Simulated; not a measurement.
## Single-point calculation, with input and output: C

C (P6₃/mmc, 8 atoms in the cell), computed with DFT PBE, scalar-relativistic, plane waves, PAW, no spin polarisation.

The structure derives from an entry of the Crystallography Open Database. It belongs to a series of runs on one base structure; here: strain -0.0400 x Voigt [1, 1, 0, 0, 0, 0], atoms carried along. Figures and captions count atoms from 1; the log counts them from 0 in places.

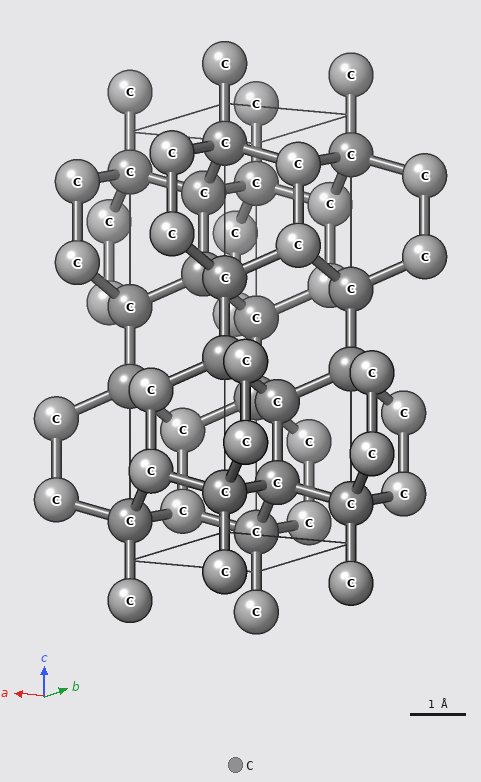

The structure as given in the input (ball-and-stick view of the cell of the calculation, seen at an oblique angle; neighbours outside the cell are drawn fainter). An atom can appear more than once, as a periodic image. Near neighbours in the periodic cell (some may lie outside the picture): C has 4 C at 1.49 to 1.57 Å.

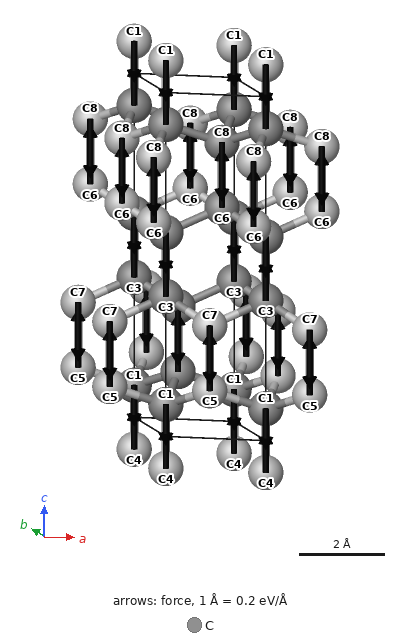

Forces on the atoms as black arrows (ball-and-stick view of the cell of the calculation, seen slightly off an axis; neighbours outside the cell are drawn fainter; atoms are numbered from 1 in the order of the input). The largest act on C5, C6, C7, C8 (0.29 eV/Å); C1, C2, C3, C4 (0.20 eV/Å). The geometry is not a stationary point of this energy.

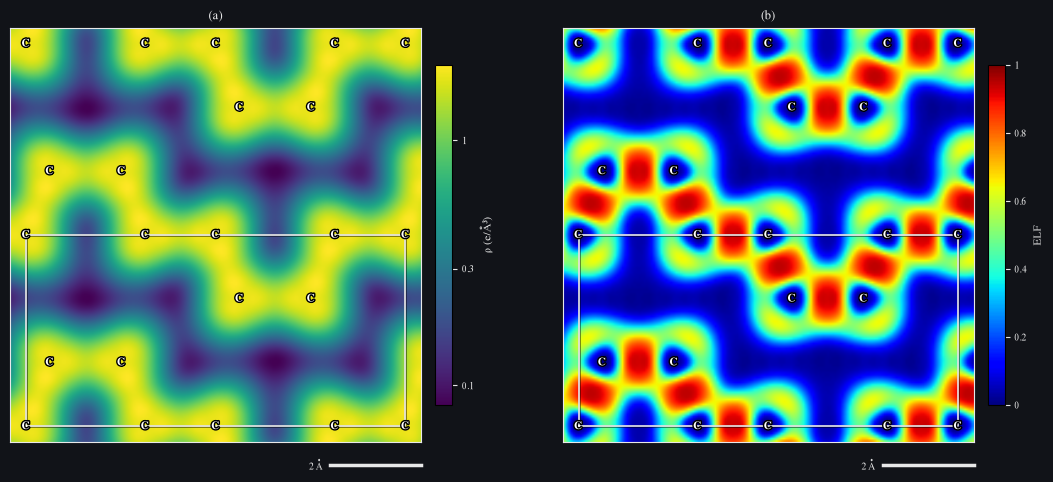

(a) valence electron density; (b) ELF on the (110) plane of the conventional cell. Atoms in the plane: C. C–C (1.54 Å): ρ at the midpoint is about 1.6 e/Å³; the ELF peaks at about 0.95 between the atoms, which marks a shared electron pair. Away from the nuclei the density in this plane falls to 0.08 e/Å³ at its lowest. The fields are those of the smooth PAW valence density.

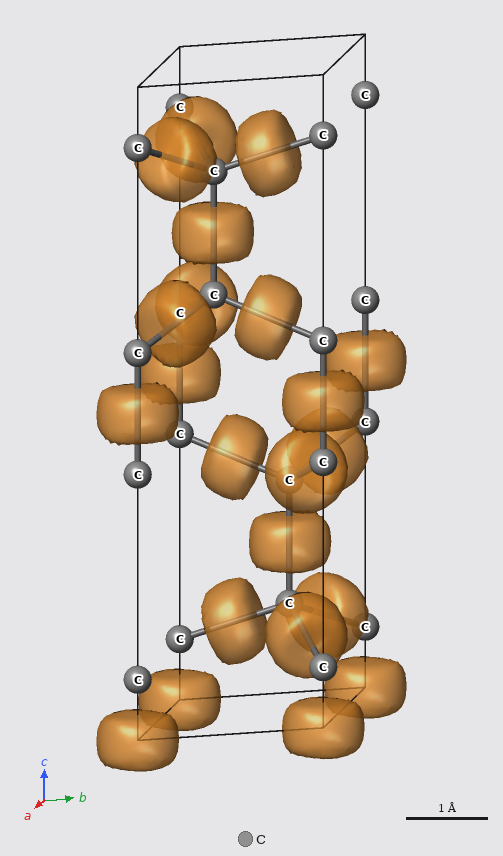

Isosurface of the electron localisation function at 0.7 (orange), seen slightly off an axis. Core shells and regions of very low density are left out. Sticks mark near contacts. The outline is the cell set on symmetry axes. Values along some short contacts: C–C (1.49 Å): the ELF peaks at about 0.95 between the atoms, which marks a shared electron pair. C–C (1.54 Å): the ELF peaks at about 0.95 between the atoms, as expected for localised, shared-pair bonding.

The input that produced these results follows, with the program's output.

**Input**
```yaml
crystal:
  lattice:
    - [2.4172977518, 0.0, 0.0]
    - [-1.2086488759, 2.0934412616, 0.0]
    - [0.0, 0.0, 8.3045881819]
  atoms:
    - { symbol: C, position: [0.0, 0.0, 0.0929681641] }
    - { symbol: C, position: [0.0, 0.0, 0.5929681641] }
    - { symbol: C, position: [0.0, 0.0, 0.4070318359] }
    - { symbol: C, position: [0.0, 0.0, 0.9070318359] }
    - { symbol: C, position: [0.3333333333, 0.6666666667, 0.1555285626] }
    - { symbol: C, position: [0.6666666667, 0.3333333333, 0.6555285626] }
    - { symbol: C, position: [0.3333333333, 0.6666666667, 0.3444714374] }
    - { symbol: C, position: [0.6666666667, 0.3333333333, 0.8444714374] }
basis:
  ecutwfc: 420
kpoints:
  mp_grid: { grid: [12, 12, 4] }
hamiltonian:
  xc: pbe
scf:
  occupations: { method: gaussian, width: 0.05 }
output:
  forces: true
  stress: true
  eigenvalues: true
  write_density: true
  write_potential: true
  elf: true
  volumetric_format: npy
```

Command:
```bash
dft run input.yaml --threads 2 --pin off --max-ram 5120MiB --backend cpu --events-out ev --progress --plain --runs-dir out
```

**Output**
```
Engine: dft, x86_64-unknown-linux-gnu
Pseudopotentials: kind: paw
Pseudopotential: C, paw, valence charge 4, recommended cutoff 420 eV (normal), C.paw
Functional definition: PBE
  parameter kappa = 0.804
  parameter beta = 0.06672455060314922
  exchange = pbe_x(kappa = kappa, mu = beta*pi^2/3)
  correlation = pbe_c(beta = beta)
Crystal: 8 atoms, lattice volume = 42.025 Å³
Basis set: ecut = 420 eV, 813 PW (Γ), exchange–correlation on 36×36×120 points (8 copies of the dense FFT grid, shifted against one another)
Bands: 24, of which v1, the nominal top of the filled ones, is band 16 counted from 1 (15 counted from 0)
Symmetry: 24 space group operations
Space group: P63/mmc (ITA 194), of the structure as read, at distance tolerance 3.5e-5 Å
k-points: 57 of 576
Non-local potential: C, projectors of the file, l = 0: 2, l = 1: 2, l = 2: 1
PAW form: soft (Blöchl's): semilocal exchange-correlation on the pseudo side does not see the compensation charge
PAW one-centre angular grid: C, 110 points (default); XC on 64 Gauss nodes
Initial density: superposition of atomic densities (neutral atoms: chi_scale 0, normalization atom), corrected by the library's trained network
Initial wavefunctions: pseudopotential atomic-orbital guess
Functional: x = pbe(κ = 0.804, μ = 0.2195149727645171), c = pbe(β = 0.06672455060314922)
SCF iter   1: F=—  HF=-2005.755119 eV  |F-HF|=—  |Δ(HF+E_count)|=         —  Δρ=5.46e-3  dr2=8.18e-3  ethr=1.77e-3  ⟨swp⟩=5.6  Hψ=6789  notcnv=0  defer=24
preconditioner: auto → none  [insulator: Δε(μ)=4.580 eV  Ē_g=17.881 eV  σ=0.050 eV  W_gap=1.00  n_scr=6 (ndim 8)  ℏωp=32.4 eV  f_vac=0.000  D(μ)=0.00/eV (n_scr^D=0)  ε∞_Penn≈4.3]
SCF iter   2: F=—  HF=-2005.753103 eV  |F-HF|=—  |Δ(HF+E_count)|=   2.02e-3  Δρ=2.26e-3  dr2=9.23e-4  ethr=2.56e-5  ⟨swp⟩=2.4  Hψ=2744  notcnv=0  defer=65
SCF iter   3: F=—  HF=-2005.753163 eV  |F-HF|=—  |Δ(HF+E_count)|=   6.00e-5  Δρ=5.92e-4  dr2=7.86e-5  ethr=2.88e-6  ⟨swp⟩=2.4  Hψ=2018  notcnv=0  defer=65
SCF iter   4: F=—  HF=-2005.753206 eV  |F-HF|=—  |Δ(HF+E_count)|=   4.27e-5  Δρ=1.38e-4  dr2=1.56e-6  ethr=2.46e-7  ⟨swp⟩=2.2  Hψ=1894  notcnv=0  defer=65
iter 5 did not close the SCF: its close was put off for the readings that it lacked (scf_convergence_deferred on its scf_iter line)
SCF iter   5: F=-2005.753209 eV  HF=-2005.753209 eV  |F-HF|=4.04e-9  |Δ(HF+E_count)|=   3.25e-6  Δρ=7.55e-6  dr2=1.06e-8  ethr=4.88e-9  ⟨swp⟩=2.2  Hψ=2046  notcnv=0  defer=65
SCF iter   6: F=-2005.753209 eV  HF=-2005.753209 eV  |F-HF|=8.58e-10  |Δ(HF+E_count)|=   5.94e-9  Δρ=1.71e-6  dr2=3.81e-10  ethr=3.32e-11  ⟨swp⟩=9.9  Hψ=8337  notcnv=0
SCF 1 converged in 6 iterations: F = -2005.753209 eV  dr2 = 3.81e-10
  greatest PAW one-centre occupation: 0.659 electrons in one spin orbital (limit 2), on the C atom at site 2 (counted from 0), in its partial waves of l = 0
SCF converged after 6 iterations
Free energy (F): -2005.753209 eV
Harris-Foulkes:  -2005.753209 eV  (|F-HF|=8.58e-10)
Internal energy: -2005.753209 eV  (E = F + TS)
E sigma→0 (E₀):  -2005.753209 eV
Fermi energy:    17.185187 eV
--- Per-component energies (eV) ---
  E_band       = 168.694662
  E_kinetic    = 760.171543
  E_local      = -470.318299  (includes V_loc(G=0)·N_el)
  E_nonlocal   = 217.600779
  E_hartree    = 104.104377
  E_xc         = -395.406444
  E_vxc        = -491.285526  (∫ρ·V_xc dr)
  E_paw        = -795.713024  (= ΣΔE_a)
  E_vpaw       = -55.682630  (= ΣTr[D̂ρ^β])
  E_aug_tail   = 0.000075  (compensation charges beyond the density's cutoff)
  E_ewald      = -1426.192217
  E_smearing   = -0.000000  (= −TS)
  E_closure    = 0.000000  (closes the sum)
  Σ components = -2005.753209   (vs F -2005.753209, Δ=0.00e0)
--- Forces (eV/Å), atoms counted from 1 ---
  atom   1  C      0.00000000     0.00000000    -0.20057012
  atom   2  C      0.00000000    -0.00000000    -0.20057012
  atom   3  C      0.00000000    -0.00000000     0.20057012
  atom   4  C      0.00000000    -0.00000000     0.20057012
  atom   5  C      0.00000000     0.00000000     0.28762463
  atom   6  C      0.00000000     0.00000000     0.28762463
  atom   7  C     -0.00000000     0.00000000    -0.28762463
  atom   8  C      0.00000000     0.00000000    -0.28762463
  max |Σ_I F_I| component: 2.04e-16 eV/Å
--- Stress (GPa, compression-positive) ---
       61.276311       0.000000       0.000000
       -0.000000      61.276311       0.000000
        0.000000       0.000000       3.855699
  P = ⅓ Tr σ = 42.1361 GPa (421.361 kbar)
--- Band table (eV; the first three rows and the last of 57) ---
  k-point 0: bands = ["-7.8196", "-6.1973", "-6.0833", "-2.2962", "0.4935", "7.1545", "7.2581", "12.1398", "12.1398", "13.1992", "13.1992", "13.2931", "13.2931", "14.5519", "14.8954", "14.8954", "19.4746", "20.8504", "20.8504", "22.5853", "22.5853", "23.3356", "23.3356", "23.7054"]
  k-point 1: bands = ["-7.7137", "-6.8717", "-5.2165", "-2.9804", "1.3629", "5.0550", "9.4425", "12.2138", "12.2138", "12.7829", "12.7829", "13.6085", "13.7803", "13.7803", "14.7305", "14.7305", "20.2292", "21.0517", "21.0517", "22.1876", "22.1876", "22.8891", "23.6471", "23.6471"]
  k-point 2: bands = ["-7.3967", "-7.3967", "-4.1311", "-4.1311", "3.0653", "3.0653", "11.6570", "11.6570", "12.4325", "12.4325", "12.4325", "12.4325", "14.3108", "14.3108", "14.3108", "14.3108", "21.5627", "21.5627", "21.5627", "21.5627", "21.6120", "21.6120", "24.0570", "24.0570"]
  k-point 56: bands = ["0.3391", "0.3391", "0.5713", "0.5713", "2.4682", "2.4682", "3.3455", "3.3455", "4.7238", "4.7238", "5.5580", "5.5580", "8.9994", "8.9994", "9.2483", "9.2483", "19.7621", "19.7621", "24.4242", "24.4242", "25.4535", "25.4535", "26.5246", "26.5246"]
```

**Results in brief**

```csv
quantity,value
outcome,converged
space group (tolerance 0.01 Å),P6₃/mmc (194)
electrons treated,32
free energy,−2005.7532 eV
Fermi energy,17.185 eV
gap on the k-point mesh,4.58 eV
pressure,42.14 GPa
largest force (length of the vector),0.288 eV/Å
hardware,"2 threads of Intel Xeon @ 2.50GHz (Skylake/Cascade Lake), 189 GiB of memory available, shared host"
wall time,4.7 s (CPU time 8.4 s)
peak memory,0.36 GiB
```
